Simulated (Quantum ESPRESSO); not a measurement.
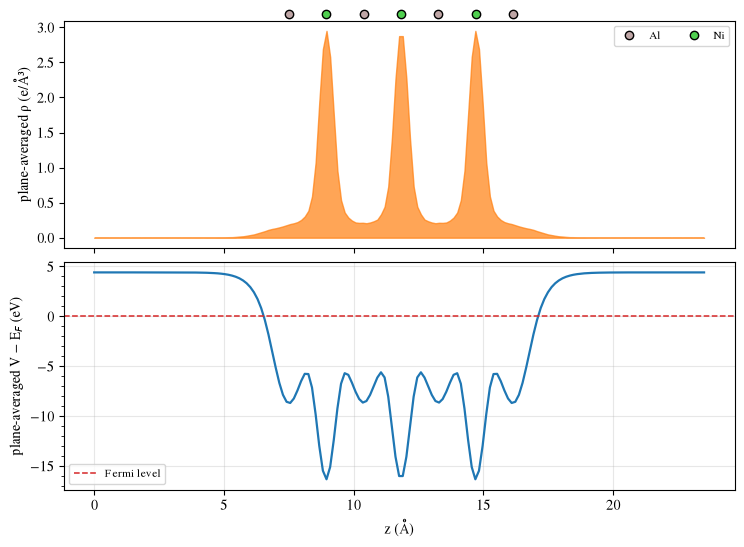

Al4Ni3 (slab). Plane average of the electrostatic potential (local pseudopotential plus Hartree) felt by an electron and of the valence pseudo-density across the slab. Circles mark the heights of the atoms.

Spin-polarised, but the moments vanished.

Theory: Quantum ESPRESSO, Kohn-Sham DFT of a periodic cell, rev-vdW-DF2, SSSP 1.3 efficiency PBE.

How far above the Fermi level of the calculation is the vacuum level?

4.4 eV.

How thick is the slab, and how wide the vacuum?

The outermost nuclei are 8.6 Å apart, in 7 atomic planes; the rest of the cell's height, 15.0 Å, is vacuum.

The Quantum ESPRESSO run behind this took 11 min (wall time) on 2 MPI ranks of Intel Xeon Platinum 8259CL (Skylake/Cascade Lake). The host was shared with other jobs, which can slow a run. The version of Quantum ESPRESSO was 7.5.
